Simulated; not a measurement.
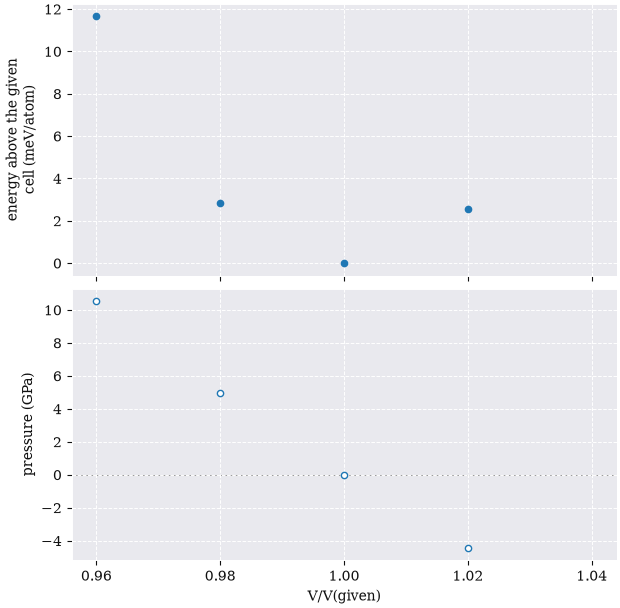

The figure shows the energy above the given cell and pressure against V/V(given) for GaN, space group Fm-3m (No. 225).

Cell as given: a = 2.967 Å, b = 2.967 Å, c = 2.967 Å, α = 60.00°, β = 60.00°, γ = 60.00°; 2 atoms.

Computed with an electronic-structure code: plane-wave density functional theory, PAW datasets, Gaussian smearing 0.05 eV: equation of state, the given zero-pressure cell scaled in volume with shape and atoms relaxed (as far as symmetry leaves them free). Level: revPBE with D4, no spin polarisation. The state reached is without moments.

| setting | value |
| --- | --- |
| exact exchange fraction | 0 |
| fraction rule | fixed |
| exchange screening | 0 1/Å |
| wave cutoff | 420 eV |
| k mesh | 10×10×10 |

V(given) is 9.23 Å³/atom.

The point at V/V(given) 1.04 is left out of the plot. What does the calculation give there?

| V/V(given) | energy above the given cell (meV/atom) | pressure (GPa) |
| --- | --- | --- |
| 1.04 | 10.06 | −8.40 |

Time and hardware: 5 of the runs behind this (inputs of 2 atoms) needed 0.52 to 1.1 s of wall time each (median 0.53 s), on 4 threads of Arm Neoverse V2. The hosts were shared, and the program was a development build.
